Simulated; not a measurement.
Input

```
crystal:
  lattice:
    - [0.0, 2.8304, 2.8304]
    - [2.8304, 0.0, 2.8304]
    - [2.8304, 2.8304, 0.0]
  atoms:
    - { symbol: As, position: [0.746127, 0.752719, 0.750168] }
    - { symbol: Al, position: [0.040401, -0.014232, -0.015896] }
hamiltonian:
  xc: { exchange: pbesol, correlation: pbesol, exx: { coeff: 0.25 } }
  pseudopotentials: { kind: paw }
kpoints:
  mp_grid: { grid: [4, 4, 4] }
scf:
  occupations: { method: fermi_dirac, width: 0.02 }
  n_extra_bands: 12
output:
  eigenvalues: true
  optics: { e_range: [0, 14], sigma: 0.1 }
  write_density: true
  write_potential: true
  elf: true
  volumetric_format: npy
```

Launched as:

```sh
dft run input.yaml --threads 2 --pin off --max-ram 5632MiB --backend cpu --events-out ev --progress --plain --runs-dir out
```

Below, planes, directions and counts refer to the conventional cell (a = 6.93 Å, b = 4.00 Å, c = 4.00 Å, α = 90.00°, β = 125.26°, γ = 90.00°).

Space group Cm (the run itself found P1); changed on purpose from its base cell (atoms moved at random by about 0.15 A).

These are results of Kohn-Sham DFT of a periodic cell, PBEsol0, built-in PAW, not measurements.

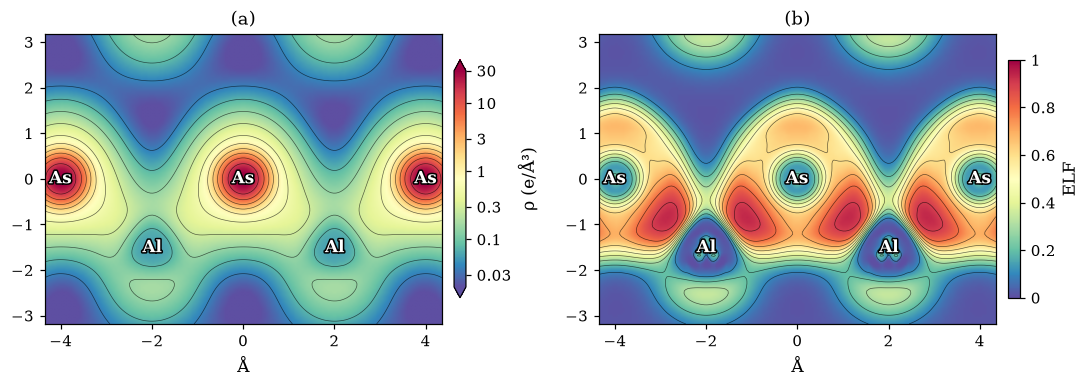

AlAs. (a) valence electron density; (b) ELF on the (101̄) plane of the conventional cell.

The density is the valence pseudo-density of a PAW calculation; it isn't the true density close to the nuclei.

Question: Interpret the plot.

Answer: The section cuts through As and Al sites. Al–As (2.51 Å): ρ at the midpoint is about 0.45 e/Å³; the ELF peaks at about 0.95 between the atoms: a covalent bond. Between the atoms the lowest density in this plane is 0.02 e/Å³.

Timing: the run behind this (2 atoms in its input) took 19 s on 2 threads of Intel Xeon 6975P-C (Granite Rapids), with a peak memory of 0.98 GiB. The host was shared, and the program was a development build.
